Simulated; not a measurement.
## What a change does: single-point calculation on GaN

System: GaN (4 atoms in the cell).
Method of run A: DFT, PBEsol, dispersion d4, plane waves, PAW, no spin polarisation.

The structure derives from an entry of the Crystallography Open Database. Text and figures count atoms from 1; the logs count them from 0 in places.

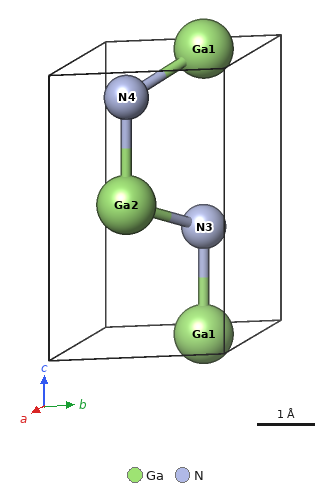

**Figure 1.** The structure as given in the input (ball-and-stick view of the cell of the calculation, seen slightly off an axis; atoms are numbered from 1 in the order of the input). Near neighbours in the crystal (not all of them lie inside the picture): Ga has 4 N at 1.95 Å; N has 4 Ga at 1.95 Å.

### The input, run A
```yaml
crystal:
  lattice:
    - [3.1824587719, 0.0, 0.0]
    - [-1.591229386, 2.7560901429, 0.0]
    - [0.0, 0.0, 5.1851394219]
  atoms:
    - { symbol: Ga, position: [0.3333333333, 0.6666666667, 0.9991906513] }
    - { symbol: Ga, position: [0.6666666667, 0.3333333333, 0.4991906513] }
    - { symbol: "N", position: [0.3333333333, 0.6666666667, 0.3758093487] }
    - { symbol: "N", position: [0.6666666667, 0.3333333333, 0.8758093487] }
kpoints:
  mp_grid: { grid: [12, 12, 6] }
hamiltonian:
  xc: pbesol
  dispersion: d4
scf:
  occupations: { method: gaussian, width: 0.05 }
output:
  forces: true
  eigenvalues: true
  stress: true
```

Launched with:
```bash
dft run input.yaml --threads 1 --pin off --max-ram 2048MiB --backend cpu --events-out ev --progress --plain --runs-dir out
```

Hardware: 1 thread of Intel Xeon (Granite Rapids), 96 GiB of memory available, shared host.

### Output, shortened to warnings, some set-up lines, iterations and results (run A)
```
Basis set: ecut = 420 eV, 893 PW (Γ), exchange–correlation on 48×48×72 points (8 copies of the dense FFT grid, shifted against one another)
Symmetry: 12 space group operations
k-points: 76 of 864 (time reversal used)
Initial density: superposition of atomic densities (neutral atoms: chi_scale 0, normalization atom), corrected by the library's trained network
[...]
SCF iter   1: F=—  HF=-8246.636485 eV  |F-HF|=—  |Δ(HF+E_count)|=         —  Δρ=1.27e-2  dr2=7.11e-2  ethr=1.77e-3  ⟨swp⟩=4.9  Hψ=6630  notcnv=0
SCF iter   2: F=—  HF=-8246.616460 eV  |F-HF|=—  |Δ(HF+E_count)|=   2.00e-2  Δρ=1.89e-3  dr2=1.65e-3  ethr=1.97e-4  ⟨swp⟩=2.1  Hψ=2902  notcnv=0
SCF iter   3: F=—  HF=-8246.616266 eV  |F-HF|=—  |Δ(HF+E_count)|=   1.94e-4  Δρ=8.91e-4  dr2=2.69e-4  ethr=4.58e-6  ⟨swp⟩=2.2  Hψ=2217  notcnv=0
SCF iter   4: F=—  HF=-8246.616286 eV  |F-HF|=—  |Δ(HF+E_count)|=   2.00e-5  Δρ=1.53e-4  dr2=1.21e-5  ethr=7.46e-7  ⟨swp⟩=2.0  Hψ=3040  notcnv=0
SCF iter   5: F=—  HF=-8246.616264 eV  |F-HF|=—  |Δ(HF+E_count)|=   2.23e-5  Δρ=1.06e-4  dr2=3.18e-6  ethr=3.36e-8  ⟨swp⟩=2.0  Hψ=3030  notcnv=0
SCF iter   6: F=—  HF=-8246.616266 eV  |F-HF|=—  |Δ(HF+E_count)|=   1.86e-6  Δρ=2.08e-5  dr2=1.42e-7  ethr=8.83e-9  ⟨swp⟩=2.5  Hψ=2922  notcnv=0
SCF iter   7: F=-8246.616266 eV  HF=-8246.616266 eV  |F-HF|=5.15e-9  |Δ(HF+E_count)|=   9.29e-8  Δρ=3.05e-6  dr2=4.29e-9  ethr=2.78e-10  ⟨swp⟩=4.0  Hψ=5832  notcnv=0
SCF 1 converged in 7 iterations: F = -8246.616266 eV  dr2 = 4.29e-9
SCF converged after 7 iterations
Free energy (F): -8246.616266 eV
Harris-Foulkes:  -8246.616266 eV  (|F-HF|=5.15e-9)
Internal energy: -8246.616266 eV  (E = F + TS)
E sigma→0 (E₀):  -8246.616266 eV
Fermi energy:    10.564065 eV
--- Per-component energies (eV) ---
  E_band       = -13.062151
  E_kinetic    = 493.550906
  E_local      = -3897.137685  (includes V_loc(G=0)·N_el)
  E_nonlocal   = 951.064941
  E_hartree    = 1790.824083
  E_xc         = -255.417112
  E_vxc        = -267.777599  (∫ρ·V_xc dr)
  E_paw        = -4152.062924  (= ΣΔE_a)
  E_vpaw       = -874.411698  (= ΣTr[D̂ρ^β])
  E_aug_tail   = 0.000111  (compensation charges beyond the density's cutoff)
  E_ewald      = -3178.298631
  E_disp       = -0.922108  (pairwise vdW)
  E_core_change = 1.782153  (= ΣΔE_core)
  E_smearing   = -0.000000  (= −TS)
  E_closure    = -0.000000  (closes the sum)
  Σ components = -8246.616266   (vs F -8246.616266, Δ=0.00e0)
--- Forces (eV/Å), atoms counted from 1 ---
  atom   1  Ga     0.00000000     0.00000000    -0.00110161
  atom   2  Ga    -0.00000000     0.00000000    -0.00110161
  atom   3  N      0.00000000     0.00000000     0.00109838
  atom   4  N     -0.00000000    -0.00000000     0.00109838
  max |Σ_I F_I| component: 6.47e-6 eV/Å
--- Stress (GPa, compression-positive) ---
       -3.183385      -0.000000       0.000000
       -0.000000      -3.183385      -0.000000
        0.000000      -0.000000      -3.221417
  P = ⅓ Tr σ = -3.1961 GPa (-31.961 kbar)
```

For run B the input was changed thus:
```diff
+basis:
+  ecutwfc: 520.0
-  dispersion: d4
+  write_density: true
+  write_potential: true
+  elf: true
+  volumetric_format: npy
```

How does run B compare with run A?

The total energies belong to different models, so their difference says nothing on which is more stable or more accurate. The pressure goes from −3.20 to 0.01 GPa. The SCF takes 6 iterations against 7. The plane waves at Γ go from 893 to 1237. On the same kind of shared host run B took about 2 times as long.

### Output, shortened to warnings, some set-up lines, iterations and results (run B)
```
Basis set: ecut = 520 eV, 1237 PW (Γ), exchange–correlation on 48×48×80 points (8 copies of the dense FFT grid, shifted against one another)
Symmetry: 12 space group operations
k-points: 76 of 864 (time reversal used)
Initial density: superposition of atomic densities (neutral atoms: chi_scale 0, normalization atom), corrected by the library's trained network
[...]
SCF iter   1: F=—  HF=-8245.728149 eV  |F-HF|=—  |Δ(HF+E_count)|=         —  Δρ=1.24e-2  dr2=6.92e-2  ethr=1.77e-3  ⟨swp⟩=5.2  Hψ=6945  notcnv=0
SCF iter   2: F=—  HF=-8245.708216 eV  |F-HF|=—  |Δ(HF+E_count)|=   1.99e-2  Δρ=1.89e-3  dr2=1.69e-3  ethr=1.92e-4  ⟨swp⟩=2.1  Hψ=2931  notcnv=0
SCF iter   3: F=—  HF=-8245.708007 eV  |F-HF|=—  |Δ(HF+E_count)|=   2.09e-4  Δρ=9.15e-4  dr2=2.61e-4  ethr=4.69e-6  ⟨swp⟩=2.0  Hψ=2076  notcnv=0
SCF iter   4: F=—  HF=-8245.708024 eV  |F-HF|=—  |Δ(HF+E_count)|=   1.66e-5  Δρ=1.27e-4  dr2=6.13e-6  ethr=7.26e-7  ⟨swp⟩=2.0  Hψ=3040  notcnv=0
SCF iter   5: F=—  HF=-8245.708027 eV  |F-HF|=—  |Δ(HF+E_count)|=   3.26e-6  Δρ=5.01e-5  dr2=9.59e-7  ethr=1.70e-8  ⟨swp⟩=2.0  Hψ=3040  notcnv=0
SCF iter   6: F=-8245.708026 eV  HF=-8245.708026 eV  |F-HF|=4.18e-8  |Δ(HF+E_count)|=   6.94e-7  Δρ=1.50e-5  dr2=7.68e-8  ethr=2.78e-10  ⟨swp⟩=6.0  Hψ=11312  notcnv=0
SCF 1 converged in 6 iterations: F = -8245.708026 eV  dr2 = 7.68e-8
SCF converged after 6 iterations
Free energy (F): -8245.708026 eV
Harris-Foulkes:  -8245.708026 eV  (|F-HF|=4.18e-8)
Internal energy: -8245.708026 eV  (E = F + TS)
E sigma→0 (E₀):  -8245.708026 eV
Fermi energy:    10.563855 eV
--- Per-component energies (eV) ---
  E_band       = -13.139719
  E_kinetic    = 493.190387
  E_local      = -3897.594921  (includes V_loc(G=0)·N_el)
  E_nonlocal   = 951.917588
  E_hartree    = 1791.253914
  E_xc         = -255.323341
  E_vxc        = -267.654722  (∫ρ·V_xc dr)
  E_paw        = -4152.635172  (= ΣΔE_a)
  E_vpaw       = -875.501095  (= ΣTr[D̂ρ^β])
  E_aug_tail   = -0.000002  (compensation charges beyond the density's cutoff)
  E_ewald      = -3178.298631
  E_core_change = 1.782153  (= ΣΔE_core)
  E_smearing   = -0.000000  (= −TS)
  E_closure    = -0.000000  (closes the sum)
  Σ components = -8245.708026   (vs F -8245.708026, Δ=0.00e0)
--- Forces (eV/Å), atoms counted from 1 ---
  atom   1  Ga     0.00000000     0.00000000     0.00031702
  atom   2  Ga     0.00000000    -0.00000000     0.00031702
  atom   3  N      0.00000000    -0.00000000    -0.00032541
  atom   4  N     -0.00000000    -0.00000000    -0.00032541
  max |Σ_I F_I| component: 1.68e-5 eV/Å
--- Stress (GPa, compression-positive) ---
        0.010653      -0.000000       0.000000
       -0.000000       0.010653      -0.000000
        0.000000      -0.000000       0.007583
  P = ⅓ Tr σ = 0.0096 GPa (0.096 kbar)
```

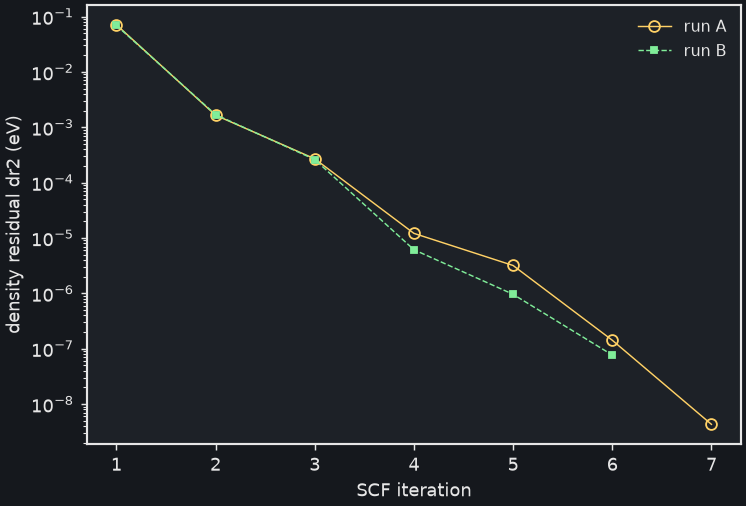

**Figure 2.** Convergence of the two runs: density residual dr2 against the SCF iteration. Run A takes 7 iterations in all, and run B takes 6.

### The two runs side by side

| quantity | run A | run B |
| --- | --- | --- |
| outcome | converged | converged |
| free energy per atom (eV) | −2061.6541 | −2061.4270 |
| gap on the mesh (eV) | 1.88 | 1.88 |
| pressure (GPa) | −3.20 | 0.01 |
| largest force (eV/Å) | 0.001 | 0.000 |
| SCF iterations | 7 | 6 |
| irreducible k-points | 76 | 76 |
| plane waves at Γ | 893 | 1237 |
| wall time (shared host) | 3.3 s | 6.5 s |
